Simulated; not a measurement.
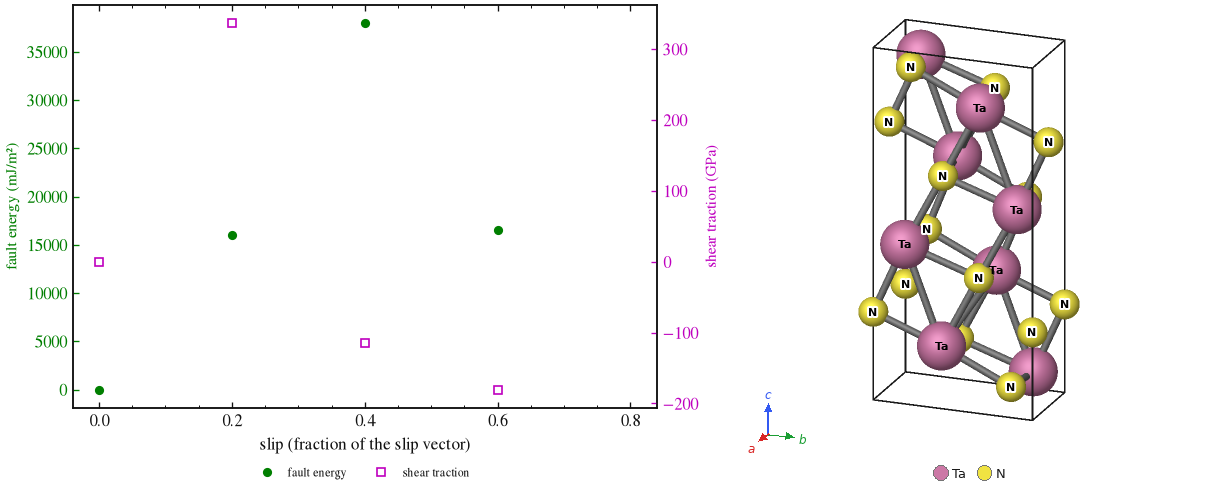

Plotted: fault energy and shear traction against slip for Ta₄N₅, space group I4/m (No. 87). The cell is drawn beside the plot.

The given structure:
```xyz
18
Lattice="0.0000 0.0000 -4.2538 -3.4128 -3.4128 -2.1269 -6.8256 6.8256 0.0000" Properties=species:S:1:pos:R:3 pbc="T T T"
Ta   -4.4034    0.2347   -2.1269
Ta   -7.8162    3.6475   -4.2538
Ta   -3.1781   -2.4222   -2.1269
Ta   -6.5909    0.9906   -4.2538
Ta   -3.6475    2.4222   -4.2538
Ta   -7.0603    5.8350   -2.1269
Ta   -2.4222   -0.2347   -4.2538
Ta   -5.8350    3.1781   -2.1269
N    -5.1192   -1.7064   -2.1269
N    -8.5320    1.7064   -4.2538
N    -6.4439    1.0796   -2.1269
N    -3.0311   -2.3332   -4.2538
N    -2.3332   -0.3817   -2.1269
N    -5.7460    3.0311   -4.2538
N    -4.4924    0.3817   -4.2538
N    -7.9052    3.7945   -2.1269
N    -7.2073    5.7460   -4.2538
N    -3.7945    2.3332   -2.1269
```

Method: rigid slide of a crystal across a plane by tilting cell vector c, one fault a cell, unrelaxed, by plane-wave density functional theory with PAW datasets, free energies less that of the undisturbed cell; scalar-relativistic. Level: PBEsol, no spin polarisation.

wave cutoff 420 eV; k mesh 10×8×4; occupations Gaussian; smearing width 0.15 eV; k shift (0, 0, 0) (mesh steps); start relaxed; height of the cut 0 (fraction of cell vector c); slip vector (0, 1) (multiples of cell vectors a and b).

The point at slip 0.8 is left out of the plot. What does the calculation give there?

| slip (fraction of the slip vector) | fault energy (mJ/m²) | shear traction (GPa) |
| --- | --- | --- |
| 0.8 | 5000.7 | −76 |

Caveats: atoms far too close at some points of the scan.

Cost: 5 of the runs behind this (PBEsol single point; inputs of 18 atoms) took 94 s to 2.5 min of wall time each (median 1.8 min), on 2 threads of Arm Neoverse V2. Launch command: `dft run input.yaml --threads 2 --pin off --max-ram 5120MiB --backend cpu --events-out ev --progress --plain --runs-dir out`. The hosts were shared with other jobs. The program was a development build.
